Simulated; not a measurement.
## Run report: ZrO₂, band-structure calculation

ZrO₂ (12 atoms in the cell), computed with DFT, r2SCAN, plane waves, PAW, no spin polarisation.

The structure derives from a Materials Project entry. The geometry comes from this level: r2SCAN.

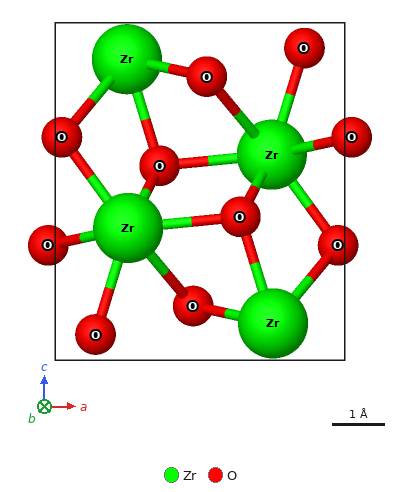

Figure 1. The input geometry (ball-and-stick view of the cell of the calculation, along the b axis). An atom can appear more than once, as a periodic image.

Key numbers

| quantity | value |
| --- | --- |
| outcome | converged |
| space group (tolerance 0.01 Å) | Pnma (62) |
| electrons treated | 96 |
| free energy | −21351.8449 eV |
| Fermi energy | 13.184 eV |
| gap on the k-point mesh | 3.45 eV |
| pressure | 0.01 GPa |
| largest force (length of the vector) | under 0.001 eV/Å |
| hardware | 1 × NVIDIA H100 80GB HBM3, 2 threads of AMD EPYC (Zen 3), 144 GiB of memory available, shared host |
| wall time | 3.5 s (CPU time 5.4 s) |
| peak memory | 1.4 GiB |

The input
```yaml
crystal:
  lattice:
    - [5.5770997221, 0.0, 0.0]
    - [0.0, 3.3494727462, 0.0]
    - [0.0, 0.0, 6.4968728792]
  atoms:
    - { symbol: Zr, position: [0.7522133577, 0.25, 0.1086290427] }
    - { symbol: Zr, position: [0.2477866423, 0.75, 0.8913709573] }
    - { symbol: Zr, position: [0.2522133577, 0.25, 0.3913709573] }
    - { symbol: Zr, position: [0.7477866423, 0.75, 0.6086290427] }
    - { symbol: O, position: [0.9765638784, 0.75, 0.3398614727] }
    - { symbol: O, position: [0.0234361216, 0.25, 0.6601385273] }
    - { symbol: O, position: [0.4765638784, 0.75, 0.1601385273] }
    - { symbol: O, position: [0.5234361216, 0.25, 0.8398614727] }
    - { symbol: O, position: [0.8605599033, 0.75, 0.9243119901] }
    - { symbol: O, position: [0.1394400967, 0.25, 0.0756880099] }
    - { symbol: O, position: [0.3605599033, 0.75, 0.5756880099] }
    - { symbol: O, position: [0.6394400967, 0.25, 0.4243119901] }
kpoints:
  mp_grid: { grid: [6, 8, 4] }
  band_path:
    path:
      - [0.0, 0.0, 0.0]
      - [0.5, 0.0, 0.0]
      - [0.5, 0.5, 0.0]
      - [0.0, 0.5, 0.0]
      - [0.0, 0.0, 0.5]
      - [0.5, 0.0, 0.5]
      - [0.5, 0.5, 0.5]
      - [0.0, 0.5, 0.5]
    npoints: 1
hamiltonian:
  xc: r2scan
scf:
  occupations: { method: fixed }
  n_extra_bands: 7
output:
  forces: true
  stress: true
  eigenvalues: true
```

What the program printed
```
scf.n_extra_bands = 7 over 48 filled bands (N_el = 96.0): the run solves 55 bands
Engine: dft, x86_64-unknown-linux-gnu
Pseudopotentials: kind: paw
Pseudopotential: Zr, paw, valence charge 12, recommended cutoff 500 eV (meta_gga), Zr.paw
Pseudopotential: O, paw, valence charge 6, recommended cutoff 500 eV (meta_gga), O.paw
Functional definition: r2SCAN
  parameter k0 = 0.174
  parameter k1 = 0.065
  parameter a1 = 4.9479
  exchange = r2scan_x(k0 = k0, k1 = k1, a1 = a1)
  correlation = r2scan_c
Crystal: 12 atoms, lattice volume = 121.364 Å³
Basis set: ecut = 500 eV, 3055 PW (Γ), exchange–correlation on 180×100×192 points (64 copies of the dense FFT grid, shifted against one another)
Bands: 55, of which v1, the nominal top of the filled ones, is band 48 counted from 1 (47 counted from 0)
Symmetry: 8 space group operations
Space group: Pnma (ITA 62), of the structure as read, at distance tolerance 5.0e-5 Å
k-points: 60 of 192
Non-local potential: Zr, projectors of the file, l = 0: 3, l = 1: 2, l = 2: 2, l = 3: 2
Non-local potential: O, projectors of the file, l = 0: 2, l = 1: 2, l = 2: 1
PAW form: soft (Blöchl's): semilocal exchange-correlation on the pseudo side does not see the compensation charge
PAW frozen core: Zr, regenerated for the run's functional (the file was generated under x = pbe(κ = 0.804, μ = 0.2195149727645171), c = pbe(β = 0.06672455060314922))
PAW frozen core: O, regenerated for the run's functional (the file was generated under x = pbe(κ = 0.804, μ = 0.2195149727645171), c = pbe(β = 0.06672455060314922))
PAW one-centre angular grid: Zr, 590 points (default); XC on 160 Gauss nodes
PAW one-centre angular grid: O, 302 points (default); XC on 160 Gauss nodes
Initial density: superposition of atomic densities (neutral atoms: chi_scale 0, normalization atom), corrected by the library's trained network
Initial wavefunctions: pseudopotential atomic-orbital guess
Functional: x = r2scan, c = r2scan; τ floored in thin density (d = 2e-4 eV/Å³)
SCF iter   1: F=—  HF=-21351.546389 eV  |F-HF|=—  |Δ(HF+E_count)|=         —  Δρ=1.74e-2  dr2=4.38e-1  dr2_τ=7.73e-1  ethr=1.77e-3  ⟨swp⟩=5.0  Hψ=10739  notcnv=0  defer=259
preconditioner: auto → Resta (q_TF=auto, 2.624 Å⁻¹)  ε∞=4.2  [insulator: Δε(μ)=3.676 eV  Ē_g=17.545 eV  n_scr=38 (ndim 8)  ℏωp=31.6 eV  f_vac=0.000  ε∞_Penn≈4.2]
SCF iter   2: F=—  HF=-21351.842250 eV  |F-HF|=—  |Δ(HF+E_count)|=   2.96e-1  Δρ=7.49e-3  dr2=3.03e-2  dr2_τ=1.57e-2  ethr=4.56e-4  ⟨swp⟩=2.0  Hψ=6014  notcnv=0  defer=230
SCF iter   3: F=—  HF=-21351.844186 eV  |F-HF|=—  |Δ(HF+E_count)|=   1.94e-3  Δρ=3.36e-3  dr2=6.34e-3  dr2_τ=8.63e-4  ethr=3.15e-5  ⟨swp⟩=3.0  Hψ=6145  notcnv=0  defer=293
SCF iter   4: F=—  HF=-21351.844863 eV  |F-HF|=—  |Δ(HF+E_count)|=   6.77e-4  Δρ=6.02e-4  dr2=2.89e-4  dr2_τ=6.95e-5  ethr=6.60e-6  ⟨swp⟩=2.0  Hψ=4830  notcnv=0  defer=294
SCF iter   5: F=—  HF=-21351.844717 eV  |F-HF|=—  |Δ(HF+E_count)|=   1.46e-4  Δρ=2.38e-4  dr2=4.63e-5  dr2_τ=1.02e-5  ethr=3.01e-7  ⟨swp⟩=2.2  Hψ=5505  notcnv=0  defer=285
SCF iter   6: F=—  HF=-21351.844895 eV  |F-HF|=—  |Δ(HF+E_count)|=   1.77e-4  Δρ=6.67e-5  dr2=3.59e-6  dr2_τ=3.64e-7  ethr=4.82e-8  ⟨swp⟩=2.3  Hψ=5174  notcnv=0  defer=188
SCF iter   7: F=-21351.844896 eV  HF=-21351.844896 eV  |F-HF|=4.10e-9  |Δ(HF+E_count)|=   1.26e-6  Δρ=7.88e-6  dr2=6.07e-8  dr2_τ=8.74e-9  ethr=1.04e-10  ⟨swp⟩=11.7  Hψ=17982  notcnv=0
SCF 1 converged in 7 iterations: F = -21351.844896 eV  dr2 = 6.07e-8
  greatest PAW one-centre occupation: 0.990 electrons in one spin orbital (limit 2), on the Zr atom at site 1 (counted from 0), in its partial waves of l = 1
```

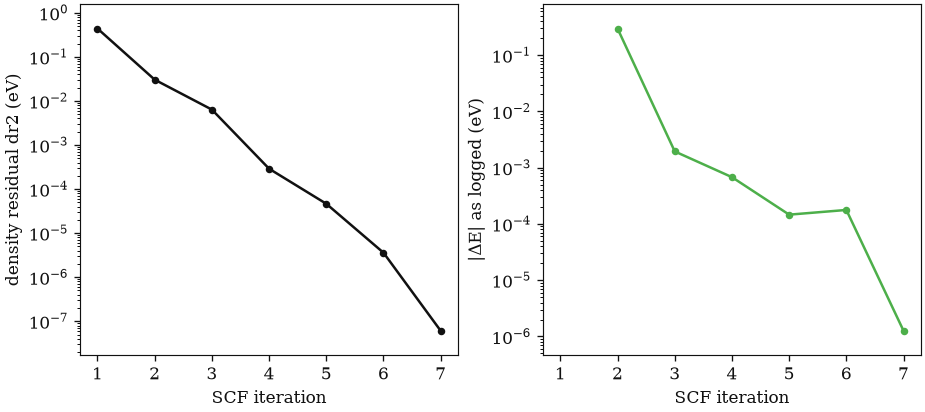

Figure 2. Convergence of the self-consistent field: density residual dr2 and size of the energy change against the SCF iteration. The residual falls at every step.

```
NSCF: frozen V_eff on 8 k-points
SCF converged after 7 iterations
Free energy (F): -21351.844896 eV
Harris-Foulkes:  -21351.844896 eV  (|F-HF|=4.10e-9)
Internal energy: -21351.844896 eV  (E = F + TS)
E sigma→0 (E₀):  -21351.844896 eV
Fermi energy:    13.184321 eV
--- Per-component energies (eV) ---
  E_band       = -186.128352
  E_kinetic    = 2758.919568
  E_local      = -3925.319194  (includes V_loc(G=0)·N_el)
  E_nonlocal   = 679.131435
  E_hartree    = 1258.004813
  E_xc         = -1223.696314
  E_vxc        = -1706.224655  (∫ρ·V_xc dr)
  E_paw        = -13158.395344  (= ΣΔE_a)
  E_vpaw       = -611.468911  (= ΣTr[D̂ρ^β])
  E_aug_tail   = 0.008242  (compensation charges beyond the density's cutoff)
  E_vtau       = 102.807898  (kinetic-family band-sum trace: ∫τ·v_τ [+ j·A + Jᵃ·Aᵃ] dr)
  E_ewald      = -7739.583609
  E_core_change = -0.914494  (= ΣΔE_core)
  E_smearing   = -0.000000  (= −TS)
  E_closure    = 0.000000  (closes the sum)
  Σ components = -21351.844896   (vs F -21351.844896, Δ=0.00e0)
--- Forces (eV/Å), atoms counted from 1 ---
  atom   1  Zr    -0.00032822    -0.00000000     0.00014220
  atom   2  Zr     0.00032822     0.00000000    -0.00014220
  atom   3  Zr    -0.00032822    -0.00000000    -0.00014220
  atom   4  Zr     0.00032822     0.00000000     0.00014220
  atom   5  O     -0.00011544    -0.00000000     0.00032212
  atom   6  O      0.00011544    -0.00000000    -0.00032212
  atom   7  O     -0.00011544    -0.00000000    -0.00032212
  atom   8  O      0.00011544    -0.00000000     0.00032212
  atom   9  O      0.00005351     0.00000000     0.00040754
  atom  10  O     -0.00005351     0.00000000    -0.00040754
  atom  11  O      0.00005351     0.00000000    -0.00040754
  atom  12  O     -0.00005351     0.00000000     0.00040754
  max |Σ_I F_I| component: 4.77e-18 eV/Å
--- Stress (GPa, compression-positive) ---
        0.008396       0.000000       0.000000
        0.000000       0.017884       0.000000
        0.000000       0.000000       0.011116
  P = ⅓ Tr σ = 0.0125 GPa (0.125 kbar)
--- Band table (eV; the first three rows and the last of 60) ---
  k-point 0: bands = ["-36.2579", "-36.1960", "-36.1911", "-36.1836", "-14.2761", "-14.0396", "-13.9118", "-13.7274", "-13.5891", "-13.4907", "-13.4549", "-13.3577", "-13.3482", "-13.3233", "-13.3088", "-13.2956", "-6.2135", "-4.8685", "-4.4931", "-4.1818", "-4.0085", "-3.9821", "-3.7717", "-3.6898", "8.1735", "8.2407", "8.4295", "8.6691", "9.0408", "9.1167", "9.1866", "9.2954", "9.5947", "9.7641", "9.8325", "9.9644", "10.5759", "10.6522", "10.7346", "11.1081", "11.2857", "11.4899", "11.9329", "12.2201", "12.2988", "12.8627", "13.1487", "13.1843", "16.6311", "17.5947", "17.6182", "17.9056", "18.5809", "18.7983", "18.8541"]
  k-point 1: bands = ["-36.2511", "-36.2120", "-36.1831", "-36.1825", "-14.2151", "-13.9603", "-13.8662", "-13.8486", "-13.5756", "-13.4854", "-13.4534", "-13.4416", "-13.3686", "-13.3190", "-13.3148", "-13.3063", "-5.9943", "-4.8295", "-4.7509", "-4.2675", "-3.9492", "-3.9184", "-3.7651", "-3.7098", "8.0024", "8.2244", "8.4918", "8.5318", "8.8033", "8.9331", "9.2753", "9.5194", "9.5759", "9.8232", "10.1011", "10.2732", "10.4636", "10.7689", "10.8416", "10.9117", "11.2781", "11.6995", "11.9717", "12.0694", "12.5431", "12.8230", "12.8556", "13.0082", "16.9184", "17.5693", "17.7146", "18.0027", "18.4922", "18.5173", "18.5671"]
  k-point 2: bands = ["-36.2335", "-36.2335", "-36.1808", "-36.1808", "-14.0594", "-14.0594", "-13.7682", "-13.7682", "-13.6722", "-13.6722", "-13.4077", "-13.4077", "-13.3756", "-13.3756", "-13.3102", "-13.3102", "-5.4479", "-5.4479", "-4.4923", "-4.4923", "-3.8860", "-3.8860", "-3.7543", "-3.7543", "8.0290", "8.0290", "8.3296", "8.3296", "9.1613", "9.1613", "9.2430", "9.2430", "9.6975", "9.6975", "10.2874", "10.2874", "10.4709", "10.4709", "11.2756", "11.2756", "11.5678", "11.5678", "11.9524", "11.9524", "12.5942", "12.5942", "12.7836", "12.7836", "17.4295", "17.4295", "18.1116", "18.1116", "18.2553", "18.2553", "18.3092"]
  k-point 59: bands = ["-36.1732", "-36.1732", "-36.1732", "-36.1732", "-14.1449", "-14.1449", "-14.1449", "-14.1449", "-13.5566", "-13.5566", "-13.5566", "-13.5566", "-13.4430", "-13.4430", "-13.4430", "-13.4430", "-4.6892", "-4.6892", "-4.6892", "-4.6892", "-3.9678", "-3.9678", "-3.9678", "-3.9678", "7.9633", "7.9633", "7.9633", "7.9633", "8.7654", "8.7654", "8.7654", "8.7654", "10.0353", "10.0353", "10.0353", "10.0353", "11.5612", "11.5612", "11.5612", "11.5612", "11.9573", "11.9573", "11.9573", "11.9573", "12.3780", "12.3780", "12.3780", "12.3780", "18.8604", "18.8604", "18.8604", "18.8604", "19.1875", "19.1875", "19.1875"]
```

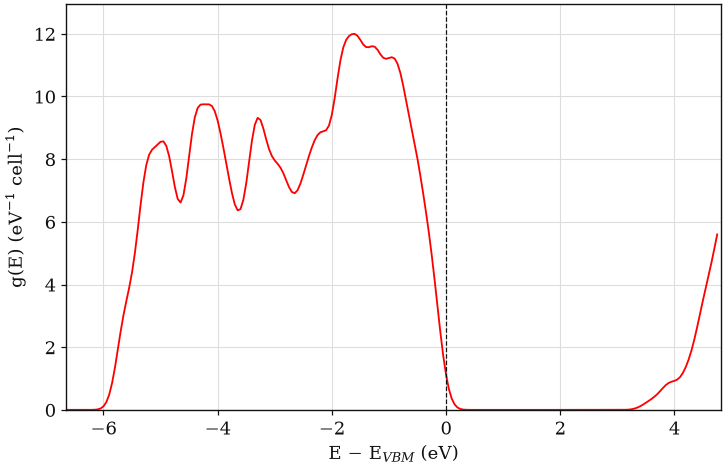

Figure 3. Density of states (the curve is built from the levels of the k mesh with Gaussians 0.3 eV wide, which also blur the band edges), with energies from the valence-band top. There is a gap of 3.45 eV on the k-point mesh. Small ripples come from the finite k-point mesh.
